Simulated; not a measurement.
```yaml
crystal:
  lattice:
    - [3.91871, 0.00000, 0.00000]
    - [-1.95935, 3.39370, 0.00000]
    - [0.00000, 0.00000, 21.73436]
  atoms:
    - { symbol: K, position: [0.00000, 0.00000, 0.00000] }
    - { symbol: K, position: [0.66667, 0.33333, 0.33333] }
    - { symbol: K, position: [0.33333, 0.66667, 0.66667] }
    - { symbol: Lu, position: [0.33333, 0.66667, 0.16667] }
    - { symbol: Lu, position: [0.00000, 0.00000, 0.50000] }
    - { symbol: Lu, position: [0.66667, 0.33333, 0.83333] }
    - { symbol: S, position: [0.00000, 0.00000, 0.23391] }
    - { symbol: S, position: [0.66667, 0.33333, 0.56724] }
    - { symbol: S, position: [0.33333, 0.66667, 0.90057] }
    - { symbol: S, position: [0.66667, 0.33333, 0.09943] }
    - { symbol: S, position: [0.33333, 0.66667, 0.43276] }
    - { symbol: S, position: [0.00000, 0.00000, 0.76609] }
```

Space group R-3m.

The calculation used DFT PBE+D3(BJ), scalar-relativistic, plane waves, PAW.

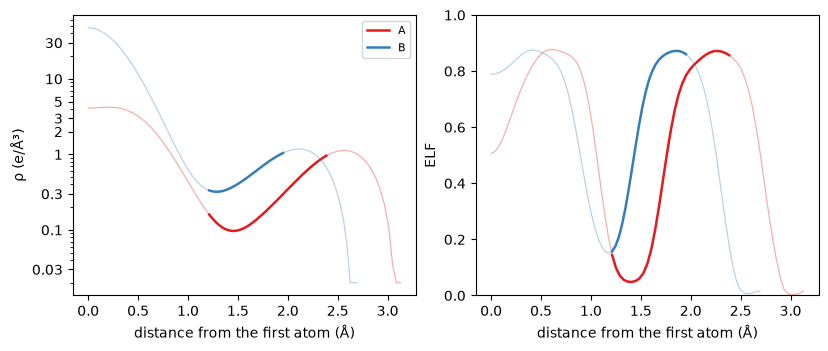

KLuS2. Valence charge density (pseudo) and electron localisation function along straight lines between neighbouring atoms. Thin, pale parts lie inside the atomic spheres.

In a PAW calculation such maps are meaningful between the atoms, not at the nuclei.

Question: Which curve belongs to which contact (K–S and Lu–S)? The first atom named is at distance zero.

Answer: Curve A: K–S (3.13 Å): ρ at the midpoint is about 0.11 e/Å³; the ELF peaks at about 0.85 in the valence shell of S, 0.9 Å from its nucleus, and drops to about 0.05 between the two atoms: an ionic contact with no shared pair. Curve B: Lu–S (2.69 Å): ρ at the midpoint is about 0.33 e/Å³; the ELF peaks at about 0.85 in the valence shell of S, 0.8 Å from its nucleus, and is about 0.30 at the midpoint.

Timing: the PBE+D3(BJ) cell relaxation behind this (4 atoms in its input) took 2 min of wall time on 2 threads (processor not recorded). Command: `dft run input.yaml --threads 2 --pin off --max-ram 5120MiB --backend cpu --events-out ev --progress --plain --runs-dir out`. The program was a development build.
